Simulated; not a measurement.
# Geometry relaxation of SiC

- system: SiC (F-43m, 2 atoms in the cell)
- method: DFT, PBEsol, paw_fr, spin-orbit coupling

The structure derives from a Materials Project entry. Figures and captions count atoms from 1; the log counts them from 0 in places.

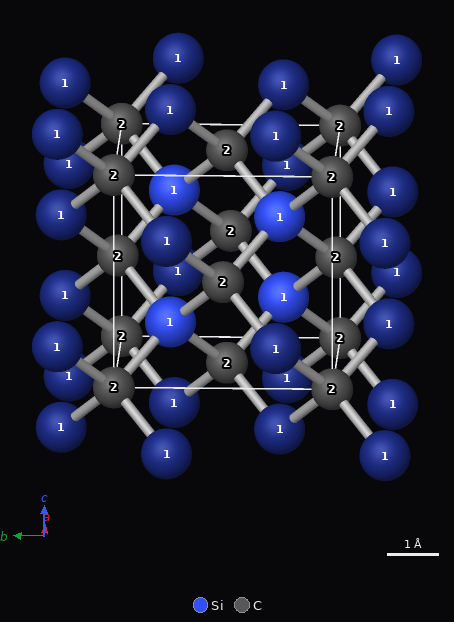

Figure 1. The structure as given in the input (ball-and-stick view of the cell 4 times as large as that of the calculation, set on its symmetry axes, seen at an oblique angle; neighbours outside the cell are drawn fainter; atoms are numbered from 1 in the order of the input).

Input
```yaml
crystal:
  lattice:
    - [0.0, 2.1769966238, 2.1769966238]
    - [2.1769966238, 0.0, 2.1769966238]
    - [2.1769966238, 2.1769966238, 0.0]
  atoms:
    - { symbol: Si, position: [0.25, 0.25, 0.25] }
    - { symbol: C, position: [0.0, 0.0, 0.0] }
basis:
  ecutwfc: 420
kpoints:
  mp_grid: { grid: [10, 10, 10] }
hamiltonian:
  xc: pbesol
  pseudopotentials: { kind: paw_fr }
scf:
  occupations: { method: gaussian, width: 0.02 }
output:
  forces: true
  eigenvalues: true
  stress: true
relax:
  adjacent_minimum: "off"
  f_tol: 0.005
  max_steps: 80
  cell: { stress_tol: 0.05 }
magnetization:
  noncollinear: true
  spin_orbit: true
```

Launch command:
```bash
dft run input.yaml --threads 1 --pin off --max-ram 2560MiB --backend cpu --events-out ev --progress --plain --runs-dir out
```

What the program printed
```
Engine: dft, aarch64-unknown-linux-gnu
Pseudopotentials: kind: paw_fr
Pseudopotential: Si, paw_fr, valence charge 4, recommended cutoff 420 eV (normal), Si.paw#standard-fr
Pseudopotential: C, paw_fr, valence charge 4, recommended cutoff 420 eV (normal), C.paw#standard-fr
Functional definition: PBEsol
  exchange = pbesol_x
  correlation = pbesol_c
non-collinear run that drives no moment, with spin-orbit: no starting moment large enough to seed its density (crystal.atoms[].spin), no starting occupations that ask for one, no magnetisation constraint and no magnetic field, so the semilocal B_xc is pinned to zero
Crystal: 2 atoms, lattice volume = 20.635 Å³
Basis set: ecut = 420 eV, 411 PW (Γ), exchange–correlation on 48×48×48 points (8 copies of the dense FFT grid, shifted against one another)
Bands: 16, of which v1, the nominal top of the filled ones, is band 8 counted from 1 (7 counted from 0)
Symmetry: 24 space group operations + 24 with time reversal
Magnetic group: BNS 216.75 (UNI 1577), of the structure as read, at distance tolerance 2.7e-5 Å
k-points: 47 of 1000 (time reversal used)
Projection manifold: j_resolved (fully-relativistic pseudo-atomic orbitals)
Non-local potential: Si, projectors of the file, l = 0: 2, l = 1: 4, l = 2: 4
Non-local potential: C, projectors of the file, l = 0: 2, l = 1: 4, l = 2: 2
PAW form: soft (Blöchl's): semilocal exchange-correlation on the pseudo side does not see the compensation charge
PAW frozen core: Si, regenerated for the run's functional, and the local potential with it (the file was generated under x = pbe(κ = 0.804, μ = 0.2195149727645171), c = pbe(β = 0.06672455060314922))
PAW frozen core: C, regenerated for the run's functional, and the local potential with it (the file was generated under x = pbe(κ = 0.804, μ = 0.2195149727645171), c = pbe(β = 0.06672455060314922))
PAW one-centre angular grid: Si, 110 points (default); XC on 64 Gauss nodes
PAW one-centre angular grid: C, 110 points (default); XC on 64 Gauss nodes
Initial density: superposition of atomic densities (chi_scale 0.1, normalization cell, long waves kept (reshape's long-wave potential 0.00 eV rms))
Initial wavefunctions: pseudopotential atomic-orbital guess
Functional: x = pbesol(κ = 0.804, μ = 0.12345679012345678), c = pbesol(β = 0.046)
SCF iter   1: F=—  HF=-870.109619 eV  |F-HF|=—  |Δ(HF+E_count)|=         —  Δρ=1.35e-1  dr2=4.55e0  dr2_m=0.00e0 (ungated)  ethr=3.10e-3  |M|=0.00e0 ∫|m|=0.00e0 μB  |m|>n=0.0e0 m-floor=0.0e0 τ_xc=0.0e0  β_m=0.30  ⟨swp⟩=5.9  Hψ=5677  notcnv=0
preconditioner: auto → none  [insulator: Δε(μ)=3.134 eV  Ē_g=14.712 eV  σ=0.020 eV  W_gap=1.00  n_scr=0 (ndim 8)  ℏωp=23.1 eV  f_vac=0.000  D(μ)=0.00/eV (n_scr^D=0)  ε∞_Penn≈3.5]
SCF iter   2: F=—  HF=-868.847455 eV  |F-HF|=—  |Δ(HF+E_count)|=    1.26e0  Δρ=5.23e-2  dr2=5.42e-1  dr2_m=0.00e0 (ungated)  ethr=3.10e-3  |M|=0.00e0 ∫|m|=0.00e0 μB  |m|>n=0.0e0 m-floor=0.0e0 τ_xc=0.0e0  β_m=0.37  ⟨swp⟩=2.7  Hψ=1789  notcnv=0  defer=158
SCF iter   3: F=—  HF=-868.714385 eV  |F-HF|=—  |Δ(HF+E_count)|=   1.33e-1  Δρ=2.23e-2  dr2=5.17e-2  dr2_m=0.00e0 (ungated)  ethr=3.10e-3  |M|=0.00e0 ∫|m|=0.00e0 μB  |m|>n=0.0e0 m-floor=0.0e0 τ_xc=0.0e0  β_m=0.59  ⟨swp⟩=2.0  Hψ=1160  notcnv=0  defer=158
SCF iter   4: F=—  HF=-868.708341 eV  |F-HF|=—  |Δ(HF+E_count)|=   6.04e-3  Δρ=1.52e-3  dr2=2.38e-4  dr2_m=0.00e0 (ungated)  ethr=6.46e-4  |M|=0.00e0 ∫|m|=0.00e0 μB  |m|>n=0.0e0 m-floor=0.0e0 τ_xc=0.0e0  β_m=0.75  ⟨swp⟩=2.2  Hψ=1010  notcnv=0  defer=158
SCF iter   5: F=—  HF=-868.708454 eV  |F-HF|=—  |Δ(HF+E_count)|=   1.13e-4  Δρ=2.34e-4  dr2=4.29e-6  dr2_m=0.00e0 (ungated)  ethr=2.97e-6  |M|=0.00e0 ∫|m|=0.00e0 μB  |m|>n=0.0e0 m-floor=0.0e0 τ_xc=0.0e0  β_m=0.80  ⟨swp⟩=2.1  Hψ=962  notcnv=0  defer=158
SCF iter   6: F=—  HF=-868.708457 eV  |F-HF|=—  |Δ(HF+E_count)|=   2.59e-6  Δρ=2.76e-5  dr2=8.01e-8  dr2_m=0.00e0 (ungated)  ethr=1.25e-9  |M|=0.00e0 ∫|m|=0.00e0 μB  |m|>n=0.0e0 m-floor=0.0e0 τ_xc=0.0e0  β_m=0.88  ⟨swp⟩=9.0  Hψ=4629  notcnv=0
SCF iter   7: F=-868.708457 eV  HF=-868.708457 eV  |F-HF|=1.22e-11  |Δ(HF+E_count)|=   6.89e-8  Δρ=3.95e-6  dr2=1.22e-9  dr2_m=0.00e0 (ungated)  ethr=1.00e-9  |M|=0.00e0 ∫|m|=0.00e0 μB  |m|>n=0.0e0 m-floor=0.0e0 τ_xc=0.0e0  ⟨swp⟩=2.0  Hψ=2285  notcnv=0
SCF 1 converged in 7 iterations: F = -868.708457 eV  dr2 = 1.22e-9
  greatest PAW one-centre occupation: 0.643 electrons in one spin orbital (limit 2), on the C atom at site 1 (counted from 0), in its partial waves of l = 0
relax step   1: F+E_penalty+E_count = -868.70845691 eV  Δ(F+E_penalty+E_count) = +0.000e0 eV  max|allowed force component| = 4.163e-16 eV/Å  Δτ_max = 0.0000 Å  P = +0.434 GPa  Ω = 20.635 Å³  (7 SCF iters, dr2 threshold 1.00e-7 eV, accepted)
Crystal: 2 atoms, lattice volume = 20.656 Å³
Projection manifold: j_resolved (fully-relativistic pseudo-atomic orbitals)
Initial density: handed on by an earlier stage of this run
Initial wavefunctions: those handed on with the density
iter 1 solved again at ethr=2.20e-7 eV; its pass at ethr=3.10e-3 eV (dr2=1.76e-5 eV) is discarded
SCF iter   1: F=—  HF=-868.708465 eV  |F-HF|=—  |Δ(HF+E_count)|=         —  Δρ=2.59e-4  dr2=1.71e-5  dr2_m=0.00e0 (ungated)  ethr=2.20e-7  |M|=0.00e0 ∫|m|=0.00e0 μB  |m|>n=0.0e0 m-floor=0.0e0 τ_xc=0.0e0  β_m=0.30  ⟨swp⟩=1.1  Hψ=3828  notcnv=0
preconditioner: auto → none  [insulator: Δε(μ)=1.234 eV  Ē_g=13.994 eV  σ=0.020 eV  W_gap=1.00  n_scr=0 (ndim 8)  ℏωp=23.1 eV  f_vac=0.000  D(μ)=0.00/eV (n_scr^D=0)  ε∞_Penn≈3.7]
SCF iter   2: F=—  HF=-868.708460 eV  |F-HF|=—  |Δ(HF+E_count)|=   4.90e-6  Δρ=8.40e-5  dr2=1.87e-6  dr2_m=0.00e0 (ungated)  ethr=2.14e-7  |M|=0.00e0 ∫|m|=0.00e0 μB  |m|>n=0.0e0 m-floor=0.0e0 τ_xc=0.0e0  β_m=0.37  ⟨swp⟩=2.0  Hψ=1027  notcnv=0
SCF iter   3: F=-868.708460 eV  HF=-868.708460 eV  |F-HF|=3.91e-8  |Δ(HF+E_count)|=   5.58e-7  Δρ=2.39e-5  dr2=9.85e-8  dr2_m=0.00e0 (ungated)  ethr=2.50e-9  |M|=0.00e0 ∫|m|=0.00e0 μB  |m|>n=0.0e0 m-floor=0.0e0 τ_xc=0.0e0  ⟨swp⟩=2.5  Hψ=2635  notcnv=0
SCF 2 converged in 3 iterations: F = -868.708460 eV  dr2 = 9.85e-8
relax step   2: F+E_penalty+E_count = -868.70845966 eV  Δ(F+E_penalty+E_count) = -2.750e-6 eV  max|allowed force component| = 1.156e-16 eV/Å  Δτ_max = 0.0000 Å  P = +0.202 GPa  Ω = 20.656 Å³  energy of the carried Pulay correction = -3.927e-5 eV  (3 SCF iters, dr2 threshold 2.00e-7 eV, accepted)
Crystal: 2 atoms, lattice volume = 20.675 Å³
Projection manifold: j_resolved (fully-relativistic pseudo-atomic orbitals)
iter 1 solved again at ethr=1.75e-7 eV; its pass at ethr=3.10e-3 eV (dr2=1.40e-5 eV) is discarded
SCF iter   1: F=—  HF=-868.708441 eV  |F-HF|=—  |Δ(HF+E_count)|=         —  Δρ=2.28e-4  dr2=1.36e-5  dr2_m=0.00e0 (ungated)  ethr=1.75e-7  |M|=0.00e0 ∫|m|=0.00e0 μB  |m|>n=0.0e0 m-floor=0.0e0 τ_xc=0.0e0  β_m=0.30  ⟨swp⟩=1.0  Hψ=3808  notcnv=0
preconditioner: auto → none  [insulator: Δε(μ)=1.235 eV  Ē_g=13.986 eV  σ=0.020 eV  W_gap=1.00  n_scr=0 (ndim 8)  ℏωp=23.1 eV  f_vac=0.000  D(μ)=0.00/eV (n_scr^D=0)  ε∞_Penn≈3.7]
SCF iter   2: F=—  HF=-868.708438 eV  |F-HF|=—  |Δ(HF+E_count)|=   3.80e-6  Δρ=8.07e-5  dr2=1.72e-6  dr2_m=0.00e0 (ungated)  ethr=1.70e-7  |M|=0.00e0 ∫|m|=0.00e0 μB  |m|>n=0.0e0 m-floor=0.0e0 τ_xc=0.0e0  β_m=0.38  ⟨swp⟩=2.0  Hψ=1015  notcnv=0
SCF iter   3: F=—  HF=-868.708437 eV  |F-HF|=—  |Δ(HF+E_count)|=   4.90e-7  Δρ=2.66e-5  dr2=1.19e-7  dr2_m=0.00e0 (ungated)  ethr=2.16e-8  |M|=0.00e0 ∫|m|=0.00e0 μB  |m|>n=0.0e0 m-floor=0.0e0 τ_xc=0.0e0  β_m=0.58  ⟨swp⟩=2.0  Hψ=1090  notcnv=0
SCF iter   4: F=-868.708437 eV  HF=-868.708437 eV  |F-HF|=2.17e-10  |Δ(HF+E_count)|=   2.91e-8  Δρ=2.43e-6  dr2=6.84e-10  dr2_m=0.00e0 (ungated)  ethr=1.28e-9  |M|=0.00e0 ∫|m|=0.00e0 μB  |m|>n=0.0e0 m-floor=0.0e0 τ_xc=0.0e0  ⟨swp⟩=3.9  Hψ=1969  notcnv=0
SCF 3 converged in 4 iterations: F = -868.708437 eV  dr2 = 6.84e-10
relax step   3: F+E_penalty+E_count = -868.70843701 eV  Δ(F+E_penalty+E_count) = +2.265e-5 eV  max|allowed force component| = 1.550e-16 eV/Å  Δτ_max = 0.0000 Å  P = -0.000 GPa  Ω = 20.675 Å³  energy of the carried Pulay correction = -7.355e-5 eV  (4 SCF iters, dr2 threshold 1.02e-7 eV, accepted)
Projection manifold: j_resolved (fully-relativistic pseudo-atomic orbitals)
Initial wavefunctions: pseudopotential atomic-orbital guess (no wavefunctions were taken with the density)
iter 1 solved again at ethr=3.54e-7 eV; its pass at ethr=3.10e-3 eV (dr2=2.83e-5 eV) is discarded
SCF iter   1: F=—  HF=-868.708523 eV  |F-HF|=—  |Δ(HF+E_count)|=         —  Δρ=1.34e-5  dr2=3.84e-9  dr2_m=0.00e0 (ungated)  ethr=3.54e-7  |M|=0.00e0 ∫|m|=0.00e0 μB  |m|>n=0.0e0 m-floor=0.0e0 τ_xc=0.0e0  β_m=0.30  ⟨swp⟩=3.0  Hψ=7864  notcnv=0
eigensolver tolerance schedule: the retry pair's looser diagonalisation over-reported the residual by 7390.68 of it (diagonalisation noise at 5.45 of the residual, at the tolerance the schedule requests for it); recorded, not acted on — ethr = c·dr2/N_el stays at c = 1.0e-1
preconditioner: auto → none  [insulator: Δε(μ)=1.238 eV  Ē_g=13.987 eV  σ=0.020 eV  W_gap=1.00  n_scr=0 (ndim 8)  ℏωp=23.1 eV  f_vac=0.000  D(μ)=0.00/eV (n_scr^D=0)  ε∞_Penn≈3.7]
SCF iter   2: F=—  HF=-868.708523 eV  |F-HF|=—  |Δ(HF+E_count)|=   5.33e-7  Δρ=9.26e-6  dr2=1.68e-9  dr2_m=0.00e0 (ungated)  ethr=4.79e-11  |M|=0.00e0 ∫|m|=0.00e0 μB  |m|>n=0.0e0 m-floor=0.0e0 τ_xc=0.0e0  β_m=0.59  ⟨swp⟩=2.4  Hψ=1164  notcnv=0
SCF iter   3: F=-868.708523 eV  HF=-868.708523 eV  |F-HF|=1.50e-10  |Δ(HF+E_count)|=   1.76e-8  Δρ=8.41e-7  dr2=1.56e-11  dr2_m=0.00e0 (ungated)  ethr=1.00e-12  |M|=0.00e0 ∫|m|=0.00e0 μB  |m|>n=0.0e0 m-floor=0.0e0 τ_xc=0.0e0  ⟨swp⟩=4.0  Hψ=3066  notcnv=0
SCF 4 converged in 3 iterations: F = -868.708523 eV  dr2 = 1.56e-11
relax step   4: F+E_penalty+E_count = -868.70852257 eV  Δ(F+E_penalty+E_count) = -8.556e-5 eV  max|allowed force component| = 1.203e-16 eV/Å  Δτ_max = 0.0000 Å  P = +0.006 GPa  Ω = 20.675 Å³  stress off target by 6.21e-3 GPa  SCF on the basis re-selected at this cell (its energy is not comparable with the rows above)  (3 SCF iters)
```

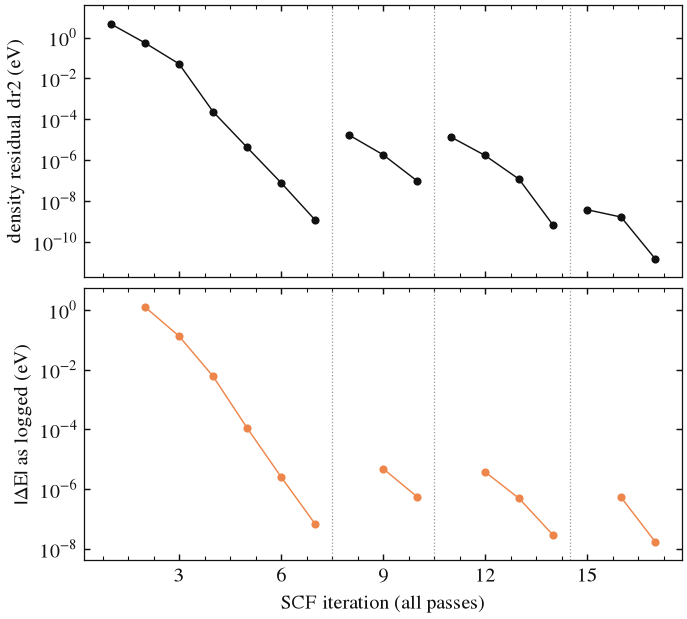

Figure 2. Convergence of the self-consistent field: density residual dr2 and size of the energy change against the SCF iteration. The dotted lines part the SCF passes of the relaxation: geometry steps, rejected trials and re-solves on a re-selected basis. The passes take 7, 3, 4 and 3 iterations.

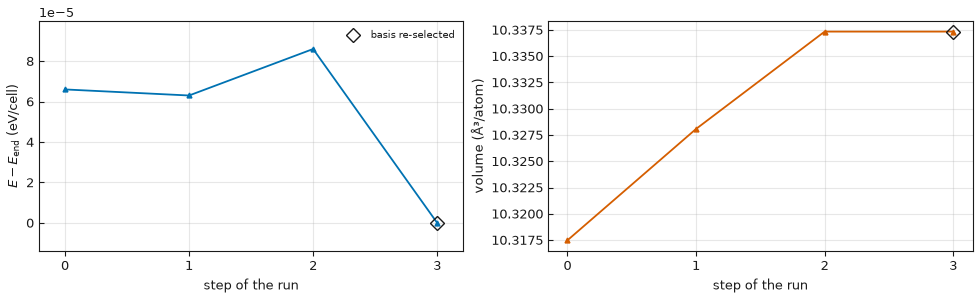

Figure 3. Progress of the relaxation, step by step (the first geometry is step 0 here and step 1 in the log). After 2 geometry steps the energy has risen by next to nothing (0.0 meV per cell of the calculation). All forces vanish by symmetry, so only the cell relaxes. Pressure: 0.43 GPa at the start and 0.01 GPa at the end. The atoms keep their places relative to the cell (all moves are under 0.005 Å). The volume changes by +0.2 %, with a = b = c 4.354 → 4.357 Å (+0.1 %). The space group stays F-43m (No. 216). A last SCF at the same geometry on a re-selected plane-wave basis shifts the energy by −0.1 meV per cell of the calculation.

```
basis re-selected at this cell: Δ(F+E_penalty+E_count) = -8.556e-5 eV, ΔP = +0.007 GPa vs the last step (what re-selecting the basis moved, of the pressure what is left beyond the Pulay correction that the steps carried, after the strain that the cell walked since its last selection, with what the two solves' SCF thresholds leave and, on support functions, any second-order correction that the steps lacked; it is no measure of the basis error at this ecutwfc). This SCF's stress stands 6.21e-3 GPa from its target on what of the cell is left free (relax.cell.stress_tol is 5.00e-2 GPa) and its largest allowed force component is 1.20e-16 eV/Å (relax.f_tol is 5.00e-3 eV/Å): within both
SCF converged after 3 iterations
Magnetization: |M| = 0.0000 μB,  M = (+0.0000, +0.0000, +0.0000) μB
Absolute magnetization: 0.0000 μB (∫|m|)
  site 0: m = (+0.0000, +0.0000, +0.0000) μB, |m| = 0.0000 μB  (R = 0.78 Å)
  site 1: m = (+0.0000, +0.0000, +0.0000) μB, |m| = 0.0000 μB  (R = 0.78 Å)
Free energy (F): -868.708523 eV
Harris-Foulkes:  -868.708523 eV  (|F-HF|=1.50e-10)
Internal energy: -868.708523 eV  (E = F + TS)
E sigma→0 (E₀):  -868.708523 eV
Fermi energy:    10.052541 eV
--- Per-component energies (eV) ---
  E_band       = 28.138415
  E_kinetic    = 135.295982
  E_local      = -103.742064  (includes V_loc(G=0)·N_el)
  E_nonlocal   = 51.996031
  E_hartree    = 31.527324
  E_xc         = -104.621645
  E_vxc        = -109.152898  (∫ρ·V_xc dr)
  E_paw        = -594.353753  (= ΣΔE_a)
  E_vpaw       = -9.313301  (= ΣTr[D̂ρ^β])
  E_aug_tail   = 0.000011  (compensation charges beyond the density's cutoff)
  E_ewald      = -284.863115
  E_core_change = 0.052707  (= ΣΔE_core)
  E_smearing   = -0.000000  (= −TS)
  E_closure    = 0.000000  (closes the sum)
  Σ components = -868.708523   (vs F -868.708523, Δ=0.00e0)
--- Forces (eV/Å), atoms counted from 1 ---
  atom   1  Si    -0.00000000     0.00000000     0.00000000
  atom   2  C      0.00000000    -0.00000000    -0.00000000
  max |Σ_I F_I| component: 1.11e-16 eV/Å
--- Stress (GPa, compression-positive) ---
        0.006210      -0.000000       0.000000
       -0.000000       0.006210       0.000000
        0.000000       0.000000       0.006210
  P = ⅓ Tr σ = 0.0062 GPa (0.062 kbar)
--- Band table (eV; the first three rows and the last of 47) ---
  k-point 0: bands = ["-5.9989", "-5.9989", "9.4194", "9.4194", "9.4334", "9.4334", "9.4334", "9.4334", "15.6059", "15.6059", "16.6353", "16.6353", "16.6980", "16.6980", "16.6980", "16.6980"]
  k-point 1: bands = ["-5.8026", "-5.8026", "8.4139", "8.4139", "9.2888", "9.2888", "9.2991", "9.2992", "15.8617", "15.8617", "16.8933", "16.8933", "16.9416", "16.9417", "16.9610", "16.9610"]
  k-point 2: bands = ["-5.2221", "-5.2221", "6.2831", "6.2831", "8.9789", "8.9789", "8.9912", "8.9913", "15.5680", "15.5680", "17.2599", "17.2599", "17.2963", "17.2964", "18.1442", "18.1442"]
  k-point 46: bands = ["-0.7167", "-0.7094", "2.2683", "2.2698", "4.5737", "4.5762", "4.7903", "4.8059", "14.0242", "14.0264", "17.3954", "17.3969", "19.3767", "19.3970", "20.5408", "20.5426"]
--- Relaxed structure (3 steps of the walk, 3 accepted, 1 SCFs on fresh bases) ---
  F+E_penalty+E_count = -868.70852257 eV   max|allowed force component| = 1.203e-16 eV/Å   (the final SCF, on the basis selected at the relaxed cell)
  cell:  # Å, volume = 20.6747 Å³
    - [2.8024546180925747e-34, 2.1783931426356222, 2.1783931426356222]
    - [2.1783931426356222, 2.127317823733909e-33, 2.1783931426356222]
    - [2.1783931426356222, 2.1783931426356222, 2.197379189186223e-33]
  atoms:
    - { symbol: Si, position: [0.25, 0.25, 0.25] }
    - { symbol: C, position: [-2.783033538261833e-34, 2.340697081849356e-34, 2.5250039386878883e-34] }
```

Trajectory as extended XYZ (Å, eV, eV/Å), 4 frames, from step=1 to step=4
```
2
Lattice="0.0000 2.1770 2.1770 2.1770 0.0000 2.1770 2.1770 2.1770 0.0000" Properties=species:S:1:pos:R:3:forces:R:3 step=1 energy=-868.70846 pressure_GPa=0.43
Si    1.0885    1.0885    1.0885    0.0000   0.0000   0.0000
C     0.0000    0.0000    0.0000    0.0000   0.0000   0.0000
2
Lattice="0.0000 2.1777 2.1777 2.1777 0.0000 2.1777 2.1777 2.1777 0.0000" Properties=species:S:1:pos:R:3:forces:R:3 step=2 energy=-868.70846 pressure_GPa=0.20
Si    1.0889    1.0889    1.0889    0.0000   0.0000   0.0000
C     0.0000    0.0000    0.0000    0.0000   0.0000   0.0000
2
Lattice="0.0000 2.1784 2.1784 2.1784 0.0000 2.1784 2.1784 2.1784 0.0000" Properties=species:S:1:pos:R:3:forces:R:3 step=3 energy=-868.70844 pressure_GPa=-0.00
Si    1.0892    1.0892    1.0892    0.0000   0.0000   0.0000
C     0.0000    0.0000    0.0000    0.0000   0.0000   0.0000
2
Lattice="0.0000 2.1784 2.1784 2.1784 0.0000 2.1784 2.1784 2.1784 0.0000" Properties=species:S:1:pos:R:3:forces:R:3 step=4 energy=-868.70852 pressure_GPa=0.01
Si    1.0892    1.0892    1.0892    0.0000   0.0000   0.0000
C     0.0000    0.0000    0.0000    0.0000   0.0000   0.0000
```

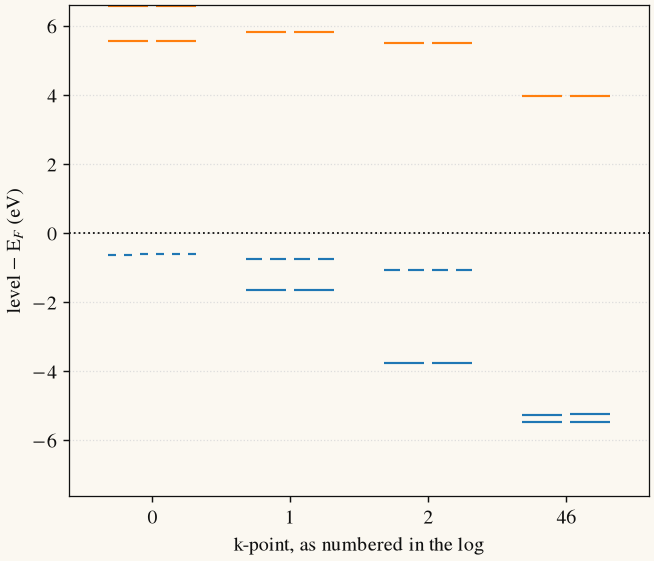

Figure 4. Kohn–Sham levels near the Fermi level (dotted) at the few k-points that the log prints; levels within 0.02 eV of each other stand side by side. Among these points the highest filled and lowest empty levels are 4.59 eV apart; the gap on the full mesh, 1.24 eV, has an edge at a point that isn't printed.

Key numbers

```csv
quantity,value
outcome,converged
space group (tolerance 0.01 Å),F-43m (216)
electrons treated,8
free energy,−868.7085 eV
Fermi energy,10.053 eV
gap on the k-point mesh,1.24 eV
net moment of the cell,0.00 μB
integrated absolute moment,0.00 μB
pressure,0.01 GPa
final volume,20.67 Å³
largest force (length of the vector) at the end,under 0.001 eV/Å
final cell,"a = 3.081 Å, b = 3.081 Å, c = 3.081 Å, α = 60.00°, β = 60.00°, γ = 60.00°"
hardware,"1 thread of Arm Neoverse N1, 54 GiB of memory available, shared host"
wall time,31 s
peak memory,0.39 GiB
```

Remarks

Settings noted for this run: hamiltonian.pseudopotentials set to {"kind": "paw_fr"}; magnetization set to {"noncollinear": true, "spin_orbit": true}.
